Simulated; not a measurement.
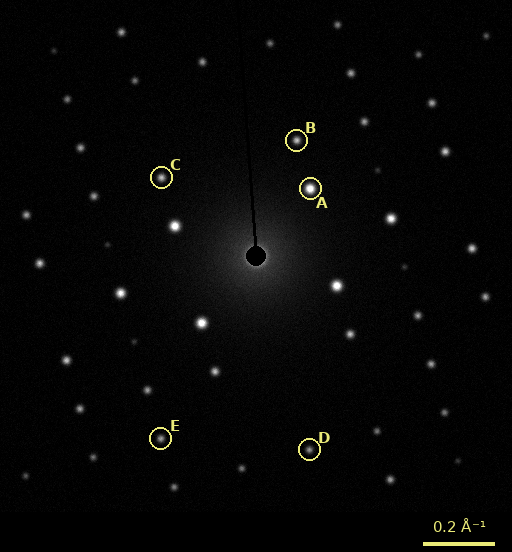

The pattern is a kinematic simulation for 120 kV electrons (no multiple scattering; isotropic B = 0.5 Å²). The zone axis points towards the electron source and the pattern is seen from the source side.

The sample is SiO2, space group P4_12_12 (No. 92), a = 5.03 Å, c = 7.01 Å. Structure: coordinates from a relaxation with DFT, PAW plane waves, pbesol.

Spot A is indexed 0 -1 -1 and spot B 0 -1 -2.

> Index the other marked spots.

C = −4A + 3B = 0 1 -2 (d = 2.876 Å). D = 4A − 4B = 0 0 4 (d = 1.753 Å). E = −A − B = 0 2 3 (d = 1.712 Å).

> Find the zone axis.

The cross product of A and B is parallel to [100]; every spot obeys hu + kv + lw = 0.

Time and hardware: the run behind this (12 atoms in its input) took 2.1 min of wall time on 2 threads of Arm Neoverse V1, with a peak memory of 0.49 GiB. The host was shared with other jobs. The program was a development build.
